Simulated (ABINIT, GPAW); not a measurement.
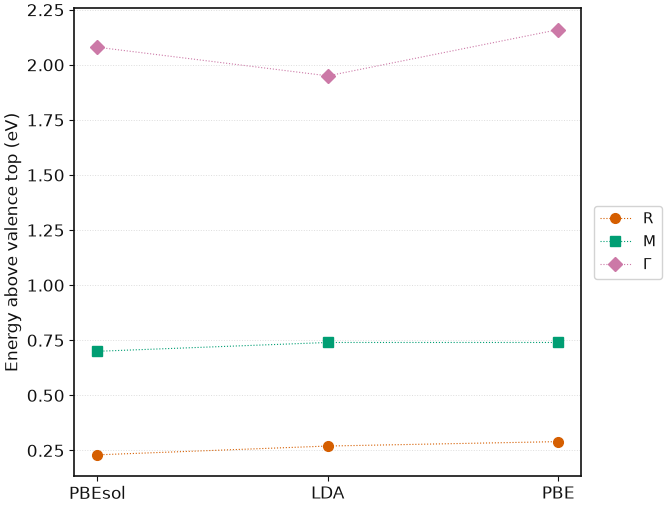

Lowest conduction level at each named k point, counted from the valence-band top at R, by several methods on one cell of cubic perovskite-type CsSnI3, space group Pm-3m (No. 221), 5 atoms in the cell; cubic a = 6.206 Å. All runs are without spin-orbit coupling and carry no moments.

| method | program | R (eV) | M (eV) | Γ (eV) |
| --- | --- | --- | --- | --- |
| PBEsol | ABINIT | 0.23 | 0.70 | 2.08 |
| LDA | ABINIT | 0.27 | 0.74 | 1.95 |
| PBE | ABINIT | 0.29 | 0.74 | 2.16 |

### What does TB-mBJ give? It was run as: TB-mBJ, GPAW PAW data sets for LDA (gpaw-data 1.2.1), 6×6×6 k mesh, 600 eV cutoff, Fermi-Dirac smearing of 0.05 eV (GPAW 26.7.0).

A meta-GGA of this kind opens the gap over the LDA and GGA values shown, the highest of which is 0.29 eV (PBE) at R. TB-mBJ gives 0.56 eV at R, 0.96 eV at M and 3.35 eV at Γ, which is +0.27 eV from PBE at R.

### How do the methods rank at R?

From low to high: PBEsol 0.23, LDA 0.27, PBE 0.29, TB-mBJ 0.56 eV. Too close to rank are PBEsol against LDA (different potentials and meshes) and LDA against PBE (different potentials).

### Do the methods agree on which of these conduction levels is lowest?

Yes: all put it at R.

Settings. PBEsol: JTH PAW PBE v2.0, 4×4×4 k mesh, 544 eV cutoff, Fermi-Dirac smearing of 0.05 eV (ABINIT 10.8.3 (patched build)). LDA: JTH PAW LDA v2.0, 6×6×6 k mesh, 544 eV cutoff, Fermi-Dirac smearing of 0.05 eV (ABINIT 10.8.3 (patched build)). PBE: JTH PAW PBE v2.0, 6×6×6 k mesh, 544 eV cutoff, Fermi-Dirac smearing of 0.05 eV (ABINIT).

These are four of the 9 methods that were run on this cell. The runs come from different programs and meshes, which adds differences of its own. The cell was measured hot, at 500 K. CsSnI3 is cubic only at high temperature; at room temperature it is distorted. Spin-orbit coupling is left out, which matters for I and Sn. LDA, GGA and most meta-GGA functionals understate gaps. PBEsol and TB-mBJ: the PAW data sets were made with another functional. TB-mBJ: this is a model potential built to give gaps, with no total energy.

Wall time of the runs with 5 atoms in the input: TB-mBJ single point in GPAW, 4.4 min. They ran on one thread of various Arm Neoverse and Intel Xeon processors. The hosts were shared with other jobs, which can slow a run.
